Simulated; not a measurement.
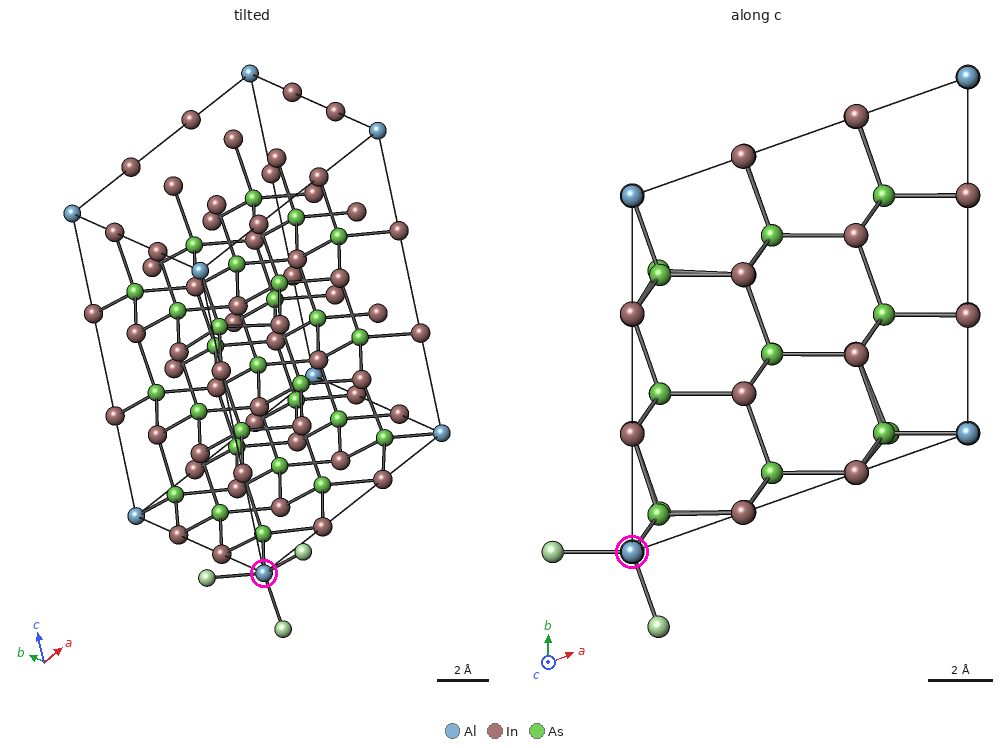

Ball-and-stick representation of a periodic structure, projected slightly off an axis and along the c axis. The edges of the simulation cell are marked. The neighbours of the ringed atom that lie outside the box are added in fainter colours.

The box has a = 12.85 Å, b = 12.85 Å, c = 12.85 Å, α = 60.00°, β = 60.00°, γ = 60.00°.

Bond cut-offs: Al–As up to 3.12 Å, As–In up to 3.31 Å (cut-off distances).

The composition is AlIn$_{26}$As$_{27}$.

Q: What kind of lattice is this?

A: Face-centred cubic.

Q: What element is marked by the ring, and how is it coordinated?

A: It is the only aluminium atom in the cell, bonded to four As in a tetrahedral arrangement at about 2.5 Å.

Q: Give the coordination environment of In.

A: Each In has four As in a tetrahedral arrangement at about 2.6 Å.

Q: Does the bonding give isolated units, chains, sheets or a framework?

A: The bonds build a three-dimensional framework.

Its origin is a structure as deposited in the Crystallography Open Database, repeated into a supercell with a point defect put in. The atoms were relaxed in a fixed cell with the program, DFT, PBE, plane-wave PAW, scalar-relativistic, frozen cores.

Run time: the run behind this (54 atoms in its input) took 2 min on 4 threads of Intel Xeon Platinum 8488C (Sapphire Rapids), with a peak memory of 6.3 GiB. The command was `dft run input.yaml --threads 4 --pin off --max-ram 8192MiB --backend cpu --events-out ev --progress --plain --runs-dir out`. The host was shared, and the program was a development build.
